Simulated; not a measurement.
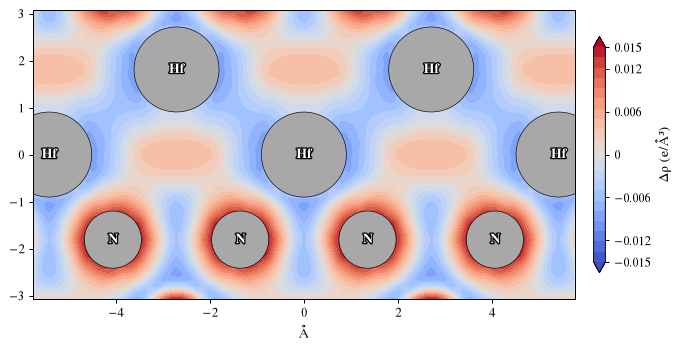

HfN. Difference of the valence pseudo-densities of two functionals at the same geometry, on the (110) plane of the calculation cell: one of HSE06 and r2SCAN0 less the other.

Space group P6₃/mmc; a cell that goes back to a database of computed crystals (as listed there, or changed since), not necessarily the ambient phase.

Both computed with an electronic-structure code (plane waves, PAW), on the same k-point mesh. Grey discs cover the atomic cores.

```
Hf N
1.0
     3.13391    0.00000    0.00000
    -1.56695    2.71404    0.00000
     0.00000    0.00000    5.41677
Hf N
2 2
Direct
  0.33333 0.66667 0.25000
  0.66667 0.33333 0.75000
  0.00000 0.00000 0.50000
  0.00000 0.00000 0.00000
```

### Which was subtracted from which, and what does the map show?

It is r2SCAN0 less HSE06. Against HSE06, r2SCAN0 gives less density around Hf (−0.004 e/Å³ on average at 1.2 Å from the nucleus), more density around N (+0.009 e/Å³ on average at 0.8 Å from the nucleus) and more density in the space between the atoms (+0.003 e/Å³ on average).

Wall times with 4 atoms in the input: r2SCAN0 single point, 35 s; HSE06 band structure, 3.6 min. They ran on 2 threads of Intel Xeon Platinum 8488C (Sapphire Rapids). The times give a sense of scale, and aren't a controlled comparison. The hosts were shared with other jobs. The program was a development build.
